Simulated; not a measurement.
HfS2: several calculations on one system

### A change

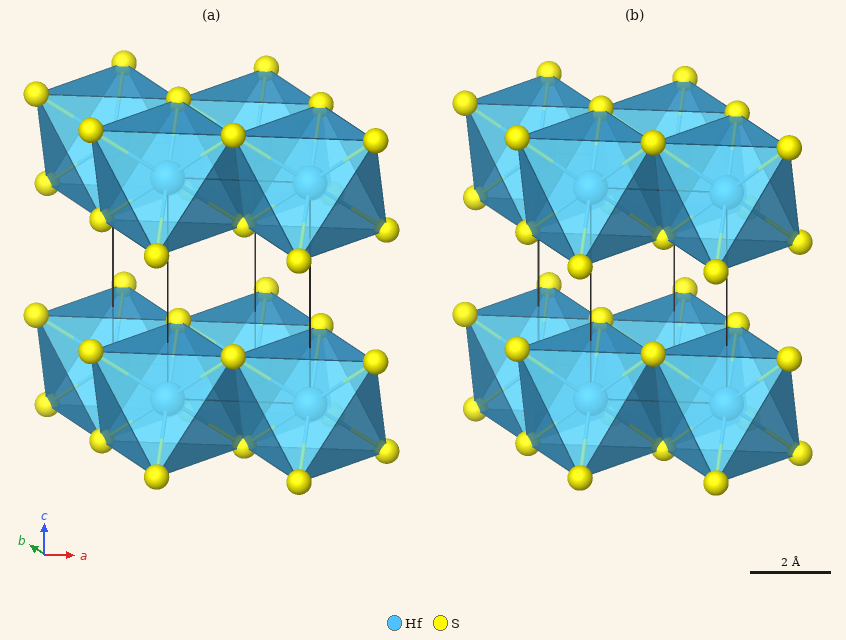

Left: crystalline HfS$_{2}$ (set up in P-3m1). Right: the same structure after one change, at the same scale. A polyhedral model of the cell of the calculation, seen slightly off an axis.

These are results of DFT PBE+D3(BJ), scalar-relativistic, plane waves, PAW, not measurements. Settings: plane-wave cutoff 420 eV; k-point mesh 12 × 12 × 6; occupations gaussian; smearing width 0.02 eV; no spin polarisation.

Q: Which change leads from the left to the right?

A: Equal strain along all axes, −4.5 %, is applied. The cell is then held and the atoms relaxed.

Q: What does the change do?

A: It costs 65.6 meV per atom. The pressure goes from 0.0 to 8.5 GPa. The principal stresses (compression positive) are 5.0 GPa along c and 10.3 GPa across it. The gap on the k-mesh goes from 0.85 to 0.10 eV. The drawn cell changes as follows: a = b 3.606 → 3.444 Å (−4.5 %), c 5.770 → 5.511 Å (−4.5 %); the volume changes by −12.9 %. The largest moves relative to the cell, 0.12 Å, are those of S atoms. Hf stays in place. Some distances before and after: Hf–S 2.541 → 2.496 Å. The space group stays P-3m1 (No. 164).

### Vibrations

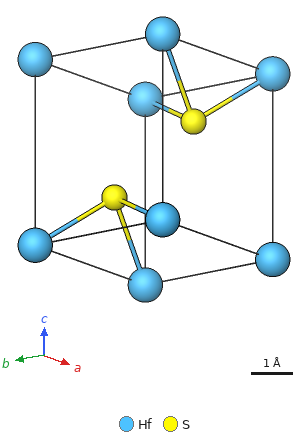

Phonons of crystalline HfS2 relaxed at 12 GPa, space group P-3m1 (No. 164), at the zone centre. The picture is a ball-and-stick view of the cell of the calculation, seen from a free direction.

All numbers below come from an electronic-structure code, DFT PBE+D3(BJ), scalar-relativistic, plane waves, PAW.

Input
```yaml
crystal:
  lattice:
    - [3.4439605021, 0.0, 0.0]
    - [-1.7219802511, 2.9825572845, 0.0]
    - [0.0, 0.0, 5.2595244377]
  atoms:
    - { symbol: Hf, position: [0.0, 0.0, 0.0] }
    - { symbol: S, position: [0.6666666667, 0.3333333333, 0.7173688038] }
    - { symbol: S, position: [0.3333333333, 0.6666666667, 0.2826311962] }
basis:
  ecutwfc: 420
kpoints:
  mp_grid: { grid: [12, 12, 8] }
hamiltonian:
  xc: pbe
  dispersion: d3bj
scf:
  occupations: { method: fermi_dirac, width: 0.15 }
output:
  eigenvalues: true
phonons:
  method: dfpt
  eigenvectors: true
```

Command:
```bash
dft run input.yaml --threads 1 --pin off --max-ram 3072MiB --backend cpu --events-out ev --progress --plain --runs-dir out
```

The frequencies depend somewhat on the k-mesh and the smearing.

> Give the spectrum at this point.

The calculation's cell holds 3 atoms, so there are 6 optical modes, in 4 levels. The optical modes span E_u + E_g + A₂u + A₁g. No level is unstable.

| level | symmetry | frequency (cm⁻¹) | activity |
| --- | --- | --- | --- |
| 1 | E_u | 187 | infrared-active |
| 2 | E_g | 278 | Raman-active |
| 3 | A₂u | 342 | infrared-active |
| 4 | A₁g | 387 | Raman-active |

In this calculation the crystal has no gap, so free carriers would screen its infrared response.

The displacement patterns (one member of each degenerate set):

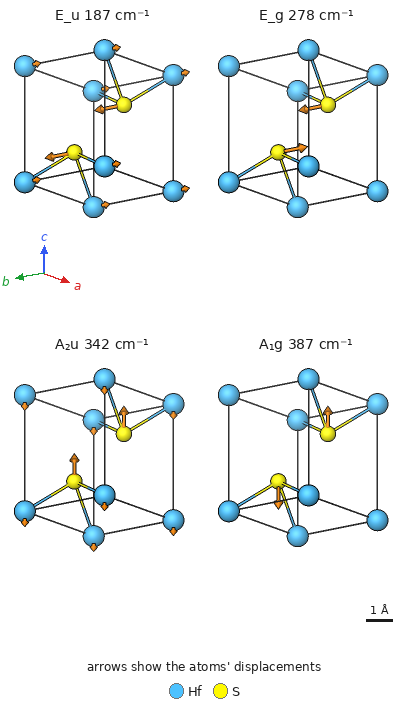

### One mode

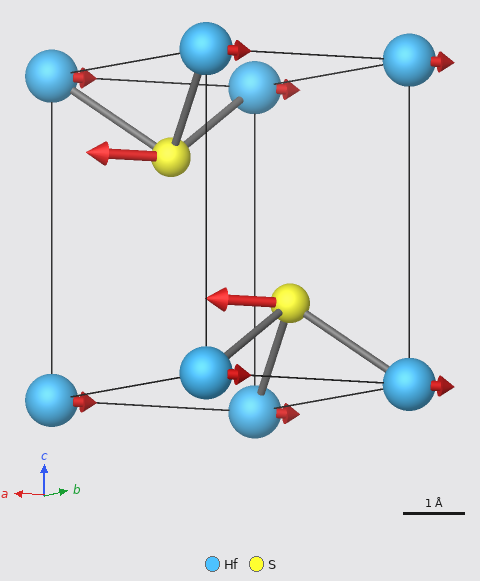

One vibrational mode of a crystal of HfS$_{2}$ relaxed at 3 GPa at the zone centre. The red arrows are the displacements of the atoms (eigenvector over the root of the mass), of arbitrary overall length and sign. Style: ball-and-stick. Shown: the cell of the calculation, from a free direction.

These are results of an electronic-structure code, DFT LDA, scalar-relativistic, plane waves, PAW, not measurements.

Input
```yaml
crystal:
  lattice:
    - [3.5108101482, 0.0, 0.0]
    - [-1.7554050741, 3.0404507762, 0.0]
    - [0.0, 0.0, 5.4648781206]
  atoms:
    - { symbol: Hf, position: [0.0, 0.0, 0.0] }
    - { symbol: S, position: [0.6666666667, 0.3333333333, 0.7334238418] }
    - { symbol: S, position: [0.3333333333, 0.6666666667, 0.2665761582] }
basis:
  ecutwfc: 420
kpoints:
  mp_grid: { grid: [12, 12, 8] }
hamiltonian:
  xc: lda
scf:
  occupations: { method: gaussian, width: 0.01 }
output:
  eigenvalues: true
phonons:
  method: dfpt
  eigenvectors: true
```

Run as
```bash
dft run input.yaml --threads 1 --pin off --max-ram 3072MiB --backend cpu --events-out ev --progress --plain --runs-dir out
```

Frequencies are those without the non-analytic (LO–TO) term.

> Give the symmetry, activity and frequency of this mode.

This is the E_u mode (doubly degenerate; one member of the set is drawn) at 4.85 THz, the lowest optical level, infrared-active by symmetry. The S sublattice moves against the Hf sublattice, along a; the kinetic energy is shared as S 74 %, Hf 26 %.

### Softest mode

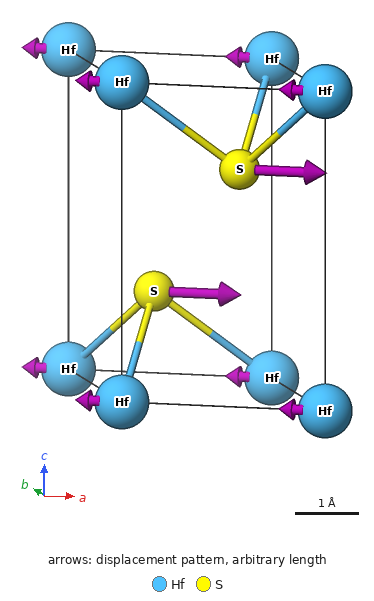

The lowest optical mode of a crystal of HfS2 relaxed at 15 GPa, space group P-3m1 (No. 164), at the zone centre. Displacements are drawn as purple arrows; their common scale and sign are arbitrary. A ball-and-stick model of the cell of the calculation, seen slightly off an axis.

Method: DFT LDA, scalar-relativistic, plane waves, PAW.

Input file:
```yaml
crystal:
  lattice:
    - [3.369909716, 0.0, 0.0]
    - [-1.684954858, 2.9184274225, 0.0]
    - [0.0, 0.0, 5.1767466925]
  atoms:
    - { symbol: Hf, position: [0.0, 0.0, 0.0] }
    - { symbol: S, position: [0.6666666667, 0.3333333333, 0.7125560288] }
    - { symbol: S, position: [0.3333333333, 0.6666666667, 0.2874439712] }
basis:
  ecutwfc: 420
kpoints:
  mp_grid: { grid: [12, 12, 8] }
hamiltonian:
  xc: lda
scf:
  occupations: { method: gaussian, width: 0.01 }
output:
  eigenvalues: true
phonons:
  method: dfpt
  eigenvectors: true
```

Launched with:
```bash
dft run input.yaml --threads 1 --pin off --max-ram 3072MiB --backend cpu --events-out ev --progress --plain --runs-dir out
```

Q: Is this crystal at a minimum with respect to the drawn distortion?

A: Yes: this softest mode has a real frequency, and so have all others here. That speaks for this wave vector alone: the rest of the zone isn't judged here. This is the E_u mode (doubly degenerate; one member of the set is drawn) at 188 cm⁻¹, the lowest optical level, infrared-active by symmetry. The S sublattice moves against the Hf sublattice, along a; the kinetic energy is shared as S 74 %, Hf 26 %. In this calculation the crystal has no gap, so free carriers would screen its infrared response.

### Softest mode

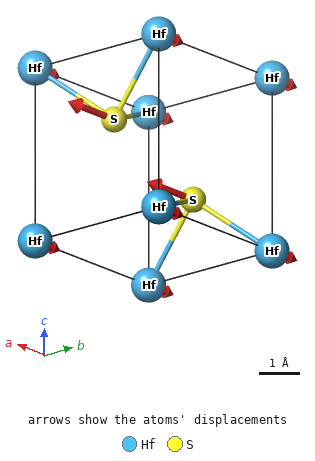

The lowest optical mode of solid HfS₂ relaxed at 8 GPa, space group P-3m1 (No. 164), at the zone centre. Displacements are drawn as red arrows; their common scale and sign are arbitrary. The picture is a ball-and-stick view of the cell of the calculation, seen from a free direction.

Method: DFT LDA, scalar-relativistic, plane waves, PAW.

The input:
```yaml
crystal:
  lattice:
    - [3.4466840027, 0.0, 0.0]
    - [-1.7233420013, 2.9849159051, 0.0]
    - [0.0, 0.0, 5.2984667659]
  atoms:
    - { symbol: Hf, position: [0.0, 0.0, 0.0] }
    - { symbol: S, position: [0.6666666667, 0.3333333333, 0.7223578081] }
    - { symbol: S, position: [0.3333333333, 0.6666666667, 0.2776421919] }
basis:
  ecutwfc: 420
kpoints:
  mp_grid: { grid: [12, 12, 8] }
hamiltonian:
  xc: lda
scf:
  occupations: { method: gaussian, width: 0.01 }
output:
  eigenvalues: true
phonons:
  method: dfpt
  eigenvectors: true
```

Run as
```bash
dft run input.yaml --threads 1 --pin off --max-ram 3072MiB --backend cpu --events-out ev --progress --plain --runs-dir out
```

Is this crystal at a minimum with respect to the drawn distortion?

Answer. Yes: this softest mode has a real frequency, and so have all others here. That speaks for this wave vector alone: the rest of the zone isn't judged here. This is the E_u mode (doubly degenerate; one member of the set is drawn) at 175 cm⁻¹, the lowest optical level, infrared-active by symmetry. The S sublattice moves against the Hf sublattice, along a; the kinetic energy is shared as S 74 %, Hf 26 %. In this calculation the crystal has no gap, so free carriers would screen its infrared response.

Wall-clock times, where recorded: PBE+D3(BJ) single point (3 atoms), 2.2 s; PBE+D3(BJ) relaxation (3 atoms), 8.3 s; PBE+D3(BJ) phonon run, 2.5 min; LDA phonon run (3 runs), 2.5 to 2.6 min each. They ran on one thread of AMD EPYC 9R45 (Zen 5) or Intel Xeon Platinum 8259CL (Skylake/Cascade Lake). This isn't a like-for-like benchmark. The hosts were shared with other jobs. The program was a development build.
